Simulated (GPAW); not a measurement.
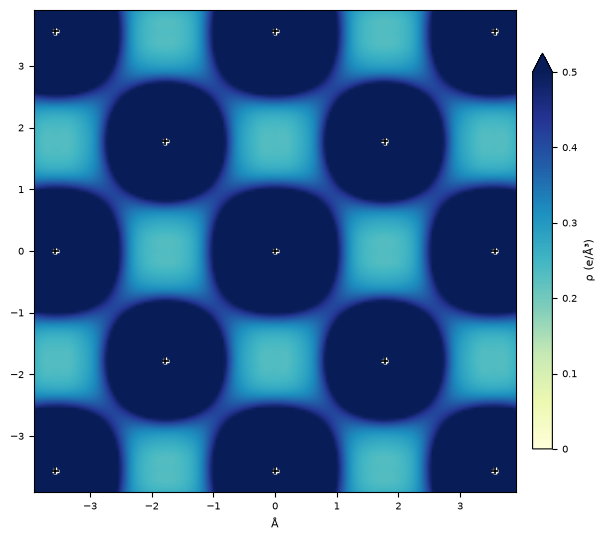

The valence pseudo-density on a plane through atoms (crosses mark nuclei in the plane).

Method: Kohn-Sham DFT of a periodic cell, PBEsol, PAW data sets made by gpaw-setup for the functional (GPAW).

Candidates:
A. Co3Mo, a = 3.56 Å, b = 3.56 Å, c = 3.56 Å, α = 90.00°, β = 90.00°, γ = 90.00°. Space group Pm-3m; a structure from a database of computed crystals, not necessarily the ambient phase; computed pressure about −5 GPa in this cell; spin-polarised.
B. Cr3GaN, a = 3.83 Å, b = 3.83 Å, c = 3.83 Å, α = 90.00°, β = 90.00°, γ = 90.00°. Space group Pm-3m; a structure from a database of computed crystals, not necessarily the ambient phase; computed pressure about −7 GPa in this cell; spin-polarised.
C. MnO, a = 3.15 Å, b = 4.40 Å, c = 3.10 Å, α = 90.00°, β = 90.00°, γ = 90.00°. Space group Pmmn; a structure from a database of computed crystals, not necessarily the ambient phase; not relaxed (largest force 0.3 eV/Å); computed pressure about −3 GPa in this cell; spin-polarised.

Which candidate gave the map?

Answer. Candidate A: Co3Mo on the (100) plane of the conventional cell, which holds Mo and Co. Co–Mo (2.52 Å): ρ is about 0.41 e/Å³ halfway.

Timing: 3 timed runs behind this (PBEsol single point; inputs of 4 to 5 atoms) needed 1.9 to 5.8 min of wall time each, on one thread of Arm Neoverse V1 or Arm Neoverse V2. The hosts were shared, so the times are rough.
